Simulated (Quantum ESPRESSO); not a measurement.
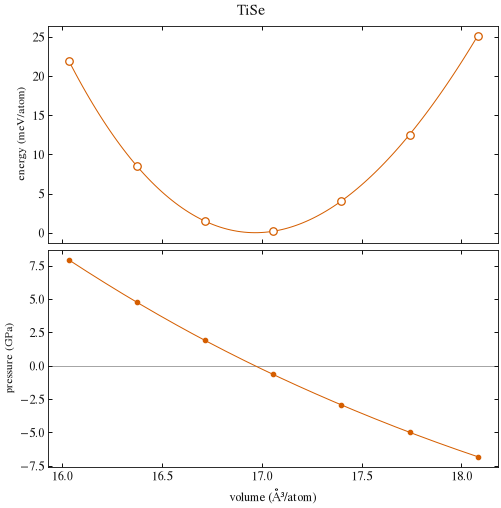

The plot gives the computed energy and pressure against volume for TiSe, space group P6_3/mmc (No. 194).

Cell as given: a = 3.559 Å, b = 3.559 Å, c = 6.220 Å, α = 90.00°, β = 90.00°, γ = 120.00°; 4 atoms.

Method: plane-wave DFT, no spin polarisation; energies at scaled volumes of the given cell, shape and fractions fixed, counted from the fit's minimum, third-order Birch-Murnaghan fit (Quantum ESPRESSO 7.5). Level: PBEsol.

```
       setting            value
        k mesh            9×9×5
   occupations      Fermi–Dirac
smearing width          0.05 eV
    potentials  GBRV 1.5 PBEsol
   wave cutoff         612.3 eV
density cutoff          4898 eV
```

The numbers behind the figure:

```json
{"volume (Å³/atom)": "16.03", "energy (meV/atom)": "21.96", "pressure (GPa)": "7.93"}
{"volume (Å³/atom)": "16.38", "energy (meV/atom)": "8.51", "pressure (GPa)": "4.75"}
{"volume (Å³/atom)": "16.72", "energy (meV/atom)": "1.47", "pressure (GPa)": "1.89"}
{"volume (Å³/atom)": "17.06", "energy (meV/atom)": "0.18", "pressure (GPa)": "-0.66"}
{"volume (Å³/atom)": "17.40", "energy (meV/atom)": "4.04", "pressure (GPa)": "-2.94"}
{"volume (Å³/atom)": "17.74", "energy (meV/atom)": "12.51", "pressure (GPa)": "-4.99"}
{"volume (Å³/atom)": "18.08", "energy (meV/atom)": "25.11", "pressure (GPa)": "-6.82"}
```

Note: the atomic fractions, and in a volume scan the shape, are frozen while scaling, which makes layered, chain and framework solids too stiff.

Run time: the PBEsol equation of state behind this (4 atoms in its input) took 3.2 min of wall time on 2 MPI ranks of Arm Neoverse V2. The command was `OMP_NUM_THREADS=1 mpirun -n 2 pw.x -nk 2 -in pw.in > pw.out`. The host was shared, so the time is rough.
